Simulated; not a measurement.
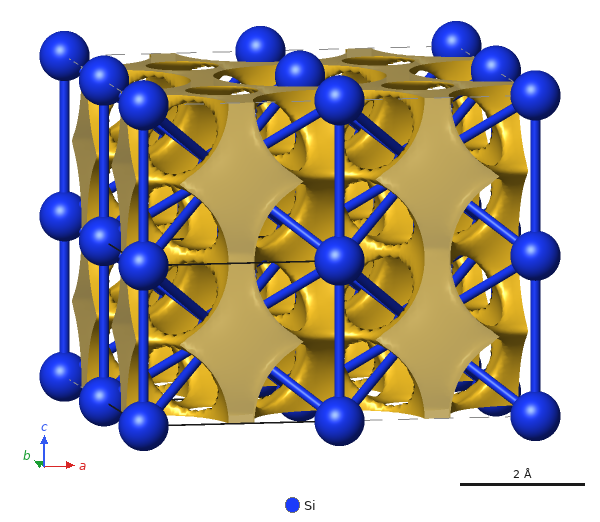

The yellow surface encloses the points that the centre of a probe sphere of radius 0.10 Å can occupy in Si (I4/mmm), computed on a grid of about 0.13 Å (2×2×2 cells shown, view slightly off an axis; pale faces close the region where the box cuts it).

The atoms' radii are touching radii (half the shortest distance): Si 1.31 Å.

Origin of the cell: the input geometry of an electronic-structure calculation (not necessarily at equilibrium).

```cif
data_structure
_symmetry_space_group_name_H-M 'P 1'
_symmetry_Int_Tables_number 1
_cell_length_a 3.2391
_cell_length_b 3.2391
_cell_length_c 2.6191
_cell_angle_alpha 90.000
_cell_angle_beta 90.000
_cell_angle_gamma 90.000
_cell_volume 27.48
loop_
_atom_site_label
_atom_site_type_symbol
_atom_site_fract_x
_atom_site_fract_y
_atom_site_fract_z
_atom_site_occupancy
Si1 Si 0.00000 0.00000 0.00000 1
Si2 Si 0.50000 0.50000 0.50000 1
```

Describe the connectivity of the accessible space.

Where they connect, they form a three-dimensional network.

What share of the cell can the probe's centre reach?

About 17 % of the volume (4.7 Å³ of 27.5 Å³).

Give the largest included and the largest free sphere.

The largest sphere that fits anywhere has a diameter of 0.87 Å; the largest that can travel through the crystal, about 0.7 Å.

How does the connectivity change as the probe shrinks?

Below a radius of about 0.36 Å the space forms one-dimensional channels along [001]. Below a radius of about 0.21 Å the space forms a three-dimensional network. These are grid estimates, good to about 0.05 Å.

Timing: a run of the PBE+D3(BJ) single point behind this took 10 s of wall time on one thread (processor not recorded). The program was a development build.
